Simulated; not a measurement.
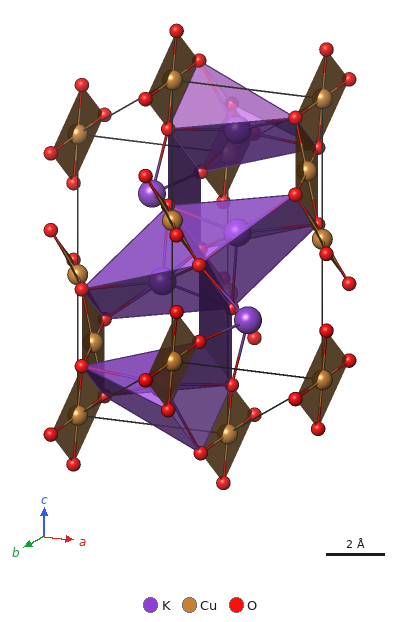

*The input geometry (polyhedral view of the cell of the calculation, seen at an oblique angle; polyhedra are completed across the faces of the cell).*

**K3Cu2O4: field-gradient calculation (part 1 of 2)**

The run: field-gradient calculation of K3Cu2O4 (18 atoms in the cell). Method and program: DFT, PBE, plane waves, PAW, Ueff = 5 eV on Cu d, no spin polarisation.

The structure derives from a Materials Project entry.

The program's output:
```
K: projections on atomic orbitals take those of the free atom [Ne] 3s2 3p6 4s1, of charge +0.00 (hamiltonian.pseudopotentials.projection_atoms); the dataset's partial waves leave at most 2.3e-7 of an orbital's norm unspanned inside its sphere
Cu: projections on atomic orbitals take those of the free atom [Ne] 3s2 3p6 3d10 4s1, of charge +0.00 (hamiltonian.pseudopotentials.projection_atoms); the dataset's partial waves leave at most 2.0e-6 of an orbital's norm unspanned inside its sphere
O: projections on atomic orbitals take those of the free atom [He] 2s2 2p4, of charge +0.00 (hamiltonian.pseudopotentials.projection_atoms); the dataset's partial waves leave at most 1.9e-8 of an orbital's norm unspanned inside its sphere
Engine: dft, x86_64-unknown-linux-gnu
Pseudopotentials: kind: paw
Pseudopotential: K, paw, valence charge 9, recommended cutoff 420 eV (normal), K.paw
Pseudopotential: Cu, paw, valence charge 19, recommended cutoff 420 eV (normal), Cu.paw
Pseudopotential: O, paw, valence charge 6, recommended cutoff 420 eV (normal), O.paw
Functional definition: PBE
  parameter kappa = 0.804
  parameter beta = 0.06672455060314922
  exchange = pbe_x(kappa = kappa, mu = beta*pi^2/3)
  correlation = pbe_c(beta = beta)
Crystal: 18 atoms, lattice volume = 296.338 Å³
Basis set: ecut = 420 eV, 5769 PW (Γ), exchange–correlation on 80×80×150 points (8 copies of the dense FFT grid, shifted against one another)
Bands: 107, of which v1, the nominal top of the filled ones, is band 89 counted from 1 (88 counted from 0)
Symmetry: 8 space group operations
Space group: Cmcm (ITA 63), of the structure as read, at distance tolerance 6.7e-5 Å
k-points: 14 of 32
Non-local potential: K, projectors of the file, l = 0: 3, l = 1: 2, l = 2: 2
Non-local potential: Cu, projectors of the file, l = 0: 3, l = 1: 2, l = 2: 3, l = 3: 1
Non-local potential: O, projectors of the file, l = 0: 2, l = 1: 2, l = 2: 1
PAW form: soft (Blöchl's): semilocal exchange-correlation on the pseudo side does not see the compensation charge
PAW one-centre angular grid: K, 110 points (default); XC on 64 Gauss nodes
PAW one-centre angular grid: Cu, 590 points (default); XC on 64 Gauss nodes
PAW one-centre angular grid: O, 110 points (default); XC on 64 Gauss nodes
Initial density: superposition of atomic densities (chi_scale 0.1, normalization cell, long waves kept (reshape's long-wave potential 0.02 eV rms))
Initial wavefunctions: pseudopotential atomic-orbital guess
Functional: x = pbe(κ = 0.804, μ = 0.2195149727645171), c = pbe(β = 0.06672455060314922)
SCF iter   1: F=—  HF=-40266.406375 eV  |F-HF|=—  |Δ(HF+E_count)|=         —  Δρ=9.54e-2  dr2=2.88e1  ethr=3.10e-3  ⟨swp⟩=5.9  Hψ=5443  notcnv=0  defer=36
preconditioner: auto → LDOS  [metal: Δε(μ)=0.042 eV  Ē_g=11.765 eV  σ=0.050 eV  W_gap=0.21  n_scr=76 (ndim 8)  ℏωp=25.0 eV  f_vac=0.028  D(μ)=6.48/eV (n_scr^D=36)  β→1.0]
SCF iter   2: F=—  HF=-40278.474512 eV  |F-HF|=—  |Δ(HF+E_count)|=    1.21e1  Δρ=1.81e-1  dr2=6.55e1  ethr=3.10e-3  ⟨swp⟩=4.1  Hψ=3648  notcnv=0  defer=122  recentre
SCF iter   3: F=—  HF=-40264.308648 eV  |F-HF|=—  |Δ(HF+E_count)|=    1.42e1  Δρ=9.66e-2  dr2=2.04e1  ethr=3.10e-3  ⟨swp⟩=4.0  Hψ=3629  notcnv=0  defer=166
SCF iter   4: F=—  HF=-40261.098449 eV  |F-HF|=—  |Δ(HF+E_count)|=    3.21e0  Δρ=3.96e-2  dr2=3.18e0  ethr=3.10e-3  ⟨swp⟩=3.6  Hψ=3190  notcnv=0  defer=138
SCF iter   5: F=—  HF=-40260.936343 eV  |F-HF|=—  |Δ(HF+E_count)|=   1.62e-1  Δρ=2.41e-2  dr2=8.29e-1  ethr=1.79e-3  ⟨swp⟩=2.3  Hψ=2140  notcnv=0  defer=130
SCF iter   6: F=—  HF=-40260.895603 eV  |F-HF|=—  |Δ(HF+E_count)|=   4.07e-2  Δρ=1.91e-2  dr2=5.85e-1  ethr=4.66e-4  ⟨swp⟩=2.4  Hψ=1627  notcnv=0  defer=122
SCF iter   7: F=—  HF=-40260.859723 eV  |F-HF|=—  |Δ(HF+E_count)|=   3.59e-2  Δρ=1.18e-2  dr2=1.84e-1  ethr=3.29e-4  ⟨swp⟩=2.9  Hψ=1625  notcnv=0  defer=122
SCF iter   8: F=—  HF=-40260.867868 eV  |F-HF|=—  |Δ(HF+E_count)|=   8.15e-3  Δρ=9.65e-3  dr2=1.39e-1  ethr=1.03e-4  ⟨swp⟩=2.0  Hψ=1805  notcnv=0  defer=122
SCF iter   9: F=—  HF=-40260.875154 eV  |F-HF|=—  |Δ(HF+E_count)|=   7.29e-3  Δρ=5.62e-3  dr2=5.62e-2  ethr=7.80e-5  ⟨swp⟩=2.1  Hψ=1974  notcnv=0  defer=122
SCF iter  10: F=—  HF=-40260.878794 eV  |F-HF|=—  |Δ(HF+E_count)|=   3.64e-3  Δρ=2.31e-3  dr2=6.94e-3  ethr=3.16e-5  ⟨swp⟩=2.0  Hψ=1538  notcnv=0  defer=122
SCF iter  11: F=—  HF=-40260.879673 eV  |F-HF|=—  |Δ(HF+E_count)|=   8.79e-4  Δρ=8.25e-4  dr2=6.33e-4  ethr=3.90e-6  ⟨swp⟩=2.0  Hψ=2211  notcnv=0  defer=122
SCF iter  12: F=—  HF=-40260.880098 eV  |F-HF|=—  |Δ(HF+E_count)|=   4.25e-4  Δρ=6.54e-4  dr2=6.26e-4  ethr=3.55e-7  ⟨swp⟩=2.1  Hψ=2213  notcnv=0  defer=122
SCF iter  13: F=—  HF=-40260.880271 eV  |F-HF|=—  |Δ(HF+E_count)|=   1.73e-4  Δρ=3.72e-4  dr2=2.43e-4  ethr=3.52e-7  ⟨swp⟩=2.4  Hψ=2040  notcnv=0  defer=122
SCF iter  14: F=—  HF=-40260.880275 eV  |F-HF|=—  |Δ(HF+E_count)|=   4.57e-6  Δρ=2.09e-4  dr2=7.11e-5  ethr=1.36e-7  ⟨swp⟩=2.0  Hψ=1800  notcnv=0  defer=122
SCF iter  15: F=—  HF=-40260.880220 eV  |F-HF|=—  |Δ(HF+E_count)|=   5.52e-5  Δρ=8.00e-5  dr2=8.26e-6  ethr=3.99e-8  ⟨swp⟩=2.0  Hψ=1452  notcnv=0  defer=122
SCF iter  16: F=—  HF=-40260.880223 eV  |F-HF|=—  |Δ(HF+E_count)|=   2.45e-6  Δρ=4.18e-5  dr2=2.34e-6  ethr=4.64e-9  ⟨swp⟩=2.0  Hψ=2525  notcnv=0  defer=122
SCF iter  17: F=—  HF=-40260.880223 eV  |F-HF|=—  |Δ(HF+E_count)|=   3.49e-7  Δρ=2.27e-5  dr2=5.71e-7  ethr=1.31e-9  ⟨swp⟩=2.1  Hψ=1952  notcnv=0  defer=122
SCF iter  18: F=—  HF=-40260.880223 eV  |F-HF|=—  |Δ(HF+E_count)|=   2.77e-7  Δρ=1.16e-5  dr2=2.04e-7  ethr=3.21e-10  ⟨swp⟩=2.4  Hψ=2036  notcnv=0  defer=122
SCF iter  19: F=-40260.880223 eV  HF=-40260.880223 eV  |F-HF|=3.64e-10  |Δ(HF+E_count)|=   3.35e-8  Δρ=4.85e-6  dr2=2.77e-8  ethr=5.62e-11  ⟨swp⟩=12.1  Hψ=6586  notcnv=0
SCF 1 converged in 19 iterations: F = -40260.880223 eV  dr2 = 2.77e-8
  greatest PAW one-centre occupation: 1.000 electrons in one spin orbital (limit 2), on the Cu atom at site 9 (counted from 0), in its partial waves of l = 0
```

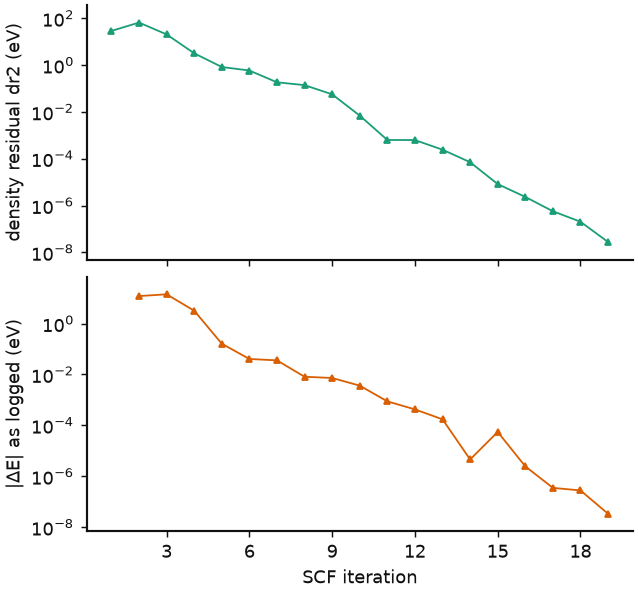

*Convergence of the self-consistent field: density residual dr2 and size of the energy change against the SCF iteration.*

The residual comes down, with one marked jump up, by a factor of about 2.5, at step 2.

```
SCF converged after 19 iterations
Free energy (F): -40260.880223 eV
Harris-Foulkes:  -40260.880223 eV  (|F-HF|=3.64e-10)
Internal energy: -40260.795723 eV  (E = F + TS)
E sigma→0 (E₀):  -40260.837973 eV
Entropy (-TS):   -0.084500 eV (-4.694 meV/atom)
Fermi energy:    7.298633 eV
--- Per-component energies (eV) ---
  E_band       = -2762.866159
  E_kinetic    = 4119.270591
  E_local      = -32468.806513  (includes V_loc(G=0)·N_el)
  E_nonlocal   = 2011.196709
  E_hartree    = 14049.525967
  E_xc         = -1762.663948
  E_vxc        = -2208.812212  (∫ρ·V_xc dr)
  E_hubbard    = 4.607618  (on-site DFT+U / exact-exchange correction)
  E_vhub       = -84.753282  (the Hubbard potential's part of the band-sum identity)
  E_paw        = -12587.237379  (= ΣΔE_a)
  E_vpaw       = -2230.035783  (= ΣTr[D̂ρ^β])
  E_aug_tail   = 0.020143  (compensation charges beyond the density's cutoff)
  E_ewald      = -13626.708911
  E_smearing   = -0.084500  (= −TS)
  E_closure    = 0.000000  (closes the sum)
  Σ components = -40260.880223   (vs F -40260.880223, Δ=0.00e0)
--- Forces (eV/Å), atoms counted from 1 ---
  atom   1  K     -0.00000000    -0.10617180    -0.09456753
  atom   2  K     -0.00000000     0.10617180     0.09456753
  atom   3  K     -0.00000000    -0.10617180     0.09456753
  atom   4  K     -0.00000000     0.10617180    -0.09456753
  atom   5  K      0.00000000     0.07599897     0.00000000
  atom   6  K      0.00000000    -0.07599897     0.00000000
  atom   7  Cu     0.00000000     0.00000000     0.00000000
  atom   8  Cu     0.00000000     0.00000000     0.00000000
  atom   9  Cu     0.00000000     0.05436259     0.00000000
  atom  10  Cu     0.00000000    -0.05436259     0.00000000
  atom  11  O      0.55259553    -0.15387912     0.19879731
  atom  12  O      0.55259553     0.15387912    -0.19879731
  atom  13  O      0.55259553    -0.15387912    -0.19879731
  atom  14  O      0.55259553     0.15387912     0.19879731
  atom  15  O     -0.55259553     0.15387912    -0.19879731
  atom  16  O     -0.55259553    -0.15387912     0.19879731
  atom  17  O     -0.55259553     0.15387912     0.19879731
  atom  18  O     -0.55259553    -0.15387912    -0.19879731
  max |Σ_I F_I| component: 7.77e-16 eV/Å
--- Stress (GPa, compression-positive) ---
        4.511422       0.000000       0.000000
        0.000000       2.143957       0.000000
        0.000000       0.000000       5.129262
  P = ⅓ Tr σ = 3.9282 GPa (39.282 kbar)
--- PAW observables at the nuclei: V_zz in 10²¹ V/m², potentials from the cell's mean, atoms counted from 1 ---
  atom   1  K  V_zz =    +3.409882   η = 0.2545   by run symmetry: allowed   C_q = +4.9718 MHz
            electrostatic potential = -2065.989028 V   contact ρ = 34767.755137 e/Å³
  atom   2  K  V_zz =    +3.409882   η = 0.2545   by run symmetry: allowed   C_q = +4.9718 MHz
            electrostatic potential = -2065.989028 V   contact ρ = 34767.755137 e/Å³
  atom   3  K  V_zz =    +3.409882   η = 0.2545   by run symmetry: allowed   C_q = +4.9718 MHz
            electrostatic potential = -2065.989028 V   contact ρ = 34767.755137 e/Å³
  atom   4  K  V_zz =    +3.409882   η = 0.2545   by run symmetry: allowed   C_q = +4.9718 MHz
            electrostatic potential = -2065.989028 V   contact ρ = 34767.755137 e/Å³
  atom   5  K  V_zz =    -1.828975   η = 0.4793   by run symmetry: allowed   C_q = -2.6667 MHz
            electrostatic potential = -2065.717376 V   contact ρ = 34767.702181 e/Å³
  atom   6  K  V_zz =    -1.828975   η = 0.4793   by run symmetry: allowed   C_q = -2.6667 MHz
            electrostatic potential = -2065.717376 V   contact ρ = 34767.702181 e/Å³
  atom   7  Cu V_zz =    -4.949928   η = 0.2941   by run symmetry: allowed   C_q = +26.3315 MHz
            electrostatic potential = -3752.233087 V   contact ρ = 147564.838198 e/Å³
  atom   8  Cu V_zz =    -4.949928   η = 0.2941   by run symmetry: allowed   C_q = +26.3315 MHz
            electrostatic potential = -3752.233087 V   contact ρ = 147564.838198 e/Å³
  atom   9  Cu V_zz =    -2.468454   η = 0.7877   by run symmetry: allowed   C_q = +13.1311 MHz
            electrostatic potential = -3753.320969 V   contact ρ = 147555.434834 e/Å³
  atom  10  Cu V_zz =    -2.468454   η = 0.7877   by run symmetry: allowed   C_q = +13.1311 MHz
            electrostatic potential = -3753.320969 V   contact ρ = 147555.434834 e/Å³
  atom  11  O  V_zz =    -8.835337   η = 0.6327   by run symmetry: allowed   C_q = +5.4648 MHz
            electrostatic potential = -621.513011 V   contact ρ = 2158.772092 e/Å³
  atom  12  O  V_zz =    -8.835337   η = 0.6327   by run symmetry: allowed   C_q = +5.4648 MHz
            electrostatic potential = -621.513011 V   contact ρ = 2158.772092 e/Å³
  atom  13  O  V_zz =    -8.835337   η = 0.6327   by run symmetry: allowed   C_q = +5.4648 MHz
            electrostatic potential = -621.513011 V   contact ρ = 2158.772092 e/Å³
  atom  14  O  V_zz =    -8.835337   η = 0.6327   by run symmetry: allowed   C_q = +5.4648 MHz
            electrostatic potential = -621.513011 V   contact ρ = 2158.772092 e/Å³
  atom  15  O  V_zz =    -8.835337   η = 0.6327   by run symmetry: allowed   C_q = +5.4648 MHz
            electrostatic potential = -621.513011 V   contact ρ = 2158.772092 e/Å³
  atom  16  O  V_zz =    -8.835337   η = 0.6327   by run symmetry: allowed   C_q = +5.4648 MHz
            electrostatic potential = -621.513011 V   contact ρ = 2158.772092 e/Å³
  atom  17  O  V_zz =    -8.835337   η = 0.6327   by run symmetry: allowed   C_q = +5.4648 MHz
            electrostatic potential = -621.513011 V   contact ρ = 2158.772092 e/Å³
  atom  18  O  V_zz =    -8.835337   η = 0.6327   by run symmetry: allowed   C_q = +5.4648 MHz
            electrostatic potential = -621.513011 V   contact ρ = 2158.772092 e/Å³
--- Band table (eV; the first three rows and the last of 14) ---
```

Run time: the run behind this (18 atoms in its input) took 44 s of wall time on one thread of Intel Xeon Platinum 8488C (Sapphire Rapids). Command: `dft run input.yaml --threads 1 --pin off --max-ram 2560MiB --backend cpu --events-out ev --progress --plain --runs-dir out`. The host was shared with other jobs. The program was a development build.
